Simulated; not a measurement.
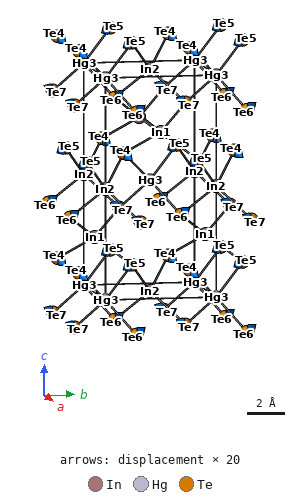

A relaxation of solid In2HgTe4 (built on the database structure type). The starting structure is drawn; blue arrows show the displacements (the part carried along by the change of the cell is left out), magnified 20 times.

A ball-and-stick model of the conventional cell (2 times the calculation's cell), seen slightly off an axis. Lengths and directions refer to the drawn axes.

Method: DFT, r2SCAN+rVV10, plane waves, PAW. (plane-wave cutoff 500 eV; k-point mesh 6 × 6 × 6; occupations fermi dirac; smearing width 0.03 eV; no spin polarisation; cell and atoms relaxed; force threshold 0.01 eV/Å; at most 120 steps)

### Atoms of which element are displaced furthest, and by how much?

Tellurium: up to 0.041 Å, against 0.000 Å for indium.

### What did the optimiser do to the structure, and how much energy did it gain?

The energy falls by 1.9 meV per atom in 2 accepted moves (4 points after the start). The largest force component goes from 0.095 to 0.0038 eV/Å. The pressure goes from 0.38 to 0.01 GPa. The line search rejected the trial step at point 1 of the run, counted from 0. At 1 point the geometry stayed and the basis and grid were re-selected for the new cell (energy shift of 0.1 meV per atom at most each time). The largest moves relative to the cell, 0.041 Å, are those of Te4, Te5, Te6 and Te7. Te6 goes along [−2 3 1]. In and Hg stay in place. Cell: a = b 6.238 → 6.283 Å (+0.7 %), c 12.386 → 12.463 Å (+0.6 %). Volume +2.1 %. Some distances before and after: Hg3–Te4 2.826 → 2.837 Å. The space group stays I-4 (No. 82).

The r2SCAN+rVV10 relaxation behind this (7 atoms in its input) needed 3.8 min on 2 threads of AMD EPYC 7R13 (Zen 3), with a peak memory of 1.9 GiB. Command: `dft run input.yaml --threads 2 --pin off --max-ram 20275MiB --backend cpu --events-out ev --progress --plain --runs-dir out`. The host was shared, so the time is rough. The program was a development build.
